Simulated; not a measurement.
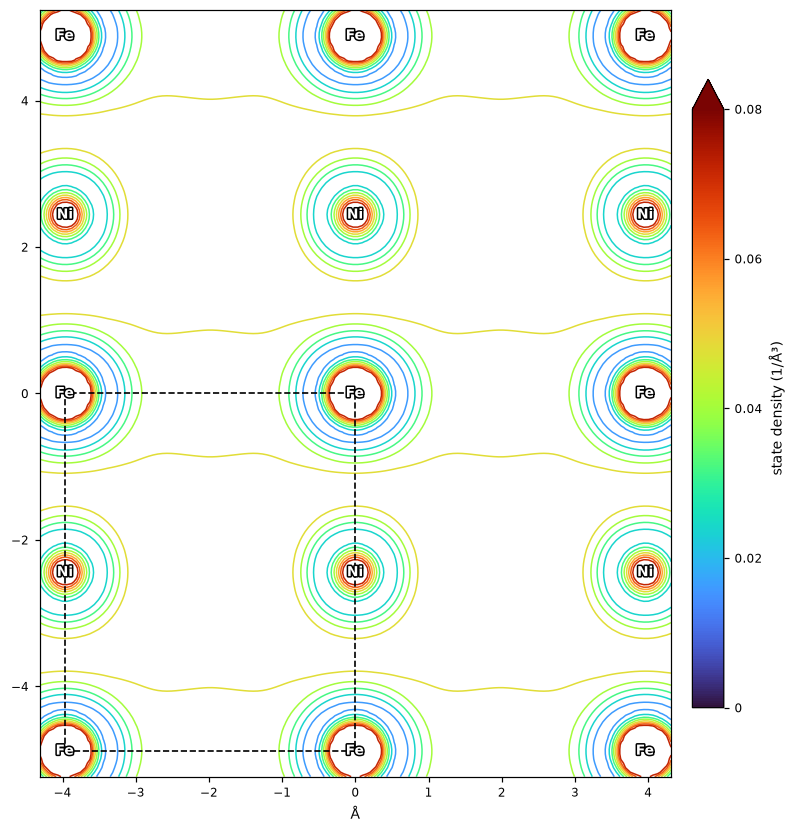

Figure 1: FeNi. Density of the Kohn–Sham states from −9.0 to −6.0 eV about the Fermi level (the lower third of the occupied valence band), scaled to one electron a cell: a map on the (101̄) plane of the conventional cell.

Space group Cmmm; the calculation finds a residual pressure of about −15 GPa at this fixed cell; spin-polarised. Net moment 3.2 μB in the 2-atom cell of the calculation; other magnetic orders weren't tried. The cell comes from a database of computed structures, not from a measurement.

Computed with an electronic-structure code, DFT LDA, scalar-relativistic, plane waves, PAW.

Core electrons are frozen (PAW), so the fields are smoothed inside the atomic spheres.

Input file:

```
crystal:
  lattice:
    - [1.437016, -1.981312, 0.0]
    - [1.437016, 1.981312, 0.0]
    - [0.0, 0.0, 3.949288]
  atoms:
    - { symbol: Fe, position: [0.0, 0.0, 0.0], spin: 2.54 }
    - { symbol: Ni, position: [0.5, 0.5, 0.5], spin: 0.67 }
magnetization:
  spin_polarized: true
basis:
  ecutwfc: 500
  fft_grid_basis: typed
kpoints:
  mp_grid: { grid: [14, 14, 8] }
hamiltonian:
  xc: lda
  pseudopotentials: { kind: paw }
scf:
  occupations: { method: gaussian, width: 0.05 }
  n_extra_bands: 9
output:
  forces: true
  stress: false
  eigenvalues: true
  bader: false
  write_density: false
  volumetric_format: npy
  populations: true
  band_densities:
    - { e_range: [-0.25, 0.25] }
    - { e_range: [-1.2, 0.0] }
    - { e_range: [0.0, 1.2] }
    - { e_range: [-9.01, -5.99] }
    - { e_range: [-5.99, -3.0] }
  dos:
    e_range: [-30, 8]
    de: 0.02
    method: { smearing: { sigma: 0.03, scheme: gaussian } }
    projected: { site_lists: { Fe: [Fe], Ni: [Ni] } }
checkpoint:
  read: start.run
  write: ck
  compress: false
  write_wavefunctions: false
  write_every: 100000
```

Launched as:

```sh
dft run input.yaml --threads 2 --pin off --max-ram 4096MiB --backend cpu --events-out ev --progress --plain --runs-dir out
```

The picture shows the conventional cell (a = 2.87 Å, b = 3.96 Å, c = 3.95 Å, α = 90.00°, β = 90.00°, γ = 90.00°).

Describe these states.

Löwdin projections on the PAW files' atomic orbitals give Ni 4s (50 %) and Fe 4s (45 %). In space (atomic cells sized by Bader volumes) the density divides as Ni about 55 % and Fe about 45 %. Its net spin polarisation is +9 % (up less down).

Time and hardware: of two timed runs behind this (inputs of 2 atoms), the shorter took 23 s of wall time and the longer 53 s, on 2 threads of Arm Neoverse N1. The hosts were shared, so the times are rough. The program was a development build.
